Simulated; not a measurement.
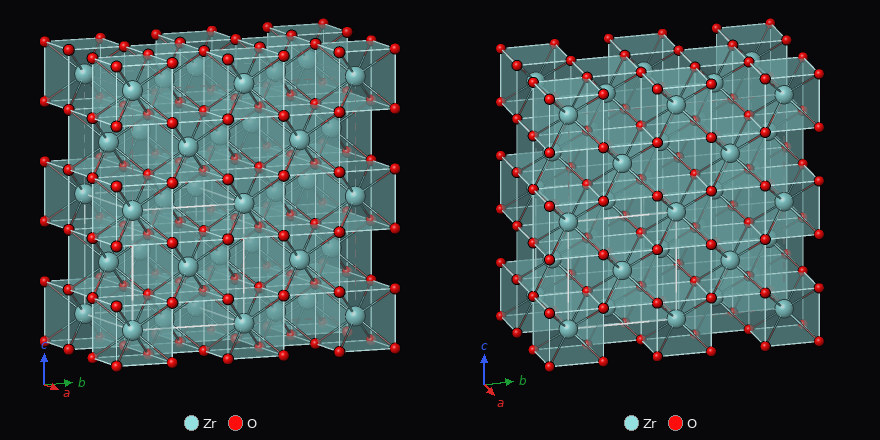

Polyhedra are drawn about Zr (bonds: O–Zr below 2.5 Å); other atoms are plain spheres. Two views of the same piece.

ZrO2 (space group Fm-3m, No. 225). Coordinates: a calculation's input that goes back to an entry of the Crystallography Open Database (an earlier step may have relaxed or displaced it).

Sharing among the drawn polyhedra:

```json
{"site": "Zr", "polyhedron": "ZrO8 cube", "corner-sharing neighbours": "0", "edge-sharing": "12", "face-sharing": "0", "bond (Å)": "2.20"}
```

They form a three-dimensional framework of edge-sharing cubes.

Run time: the PBE single point behind this (18 atoms in its input) took 2.6 s on 4 threads (processor not recorded). The program was a development build.
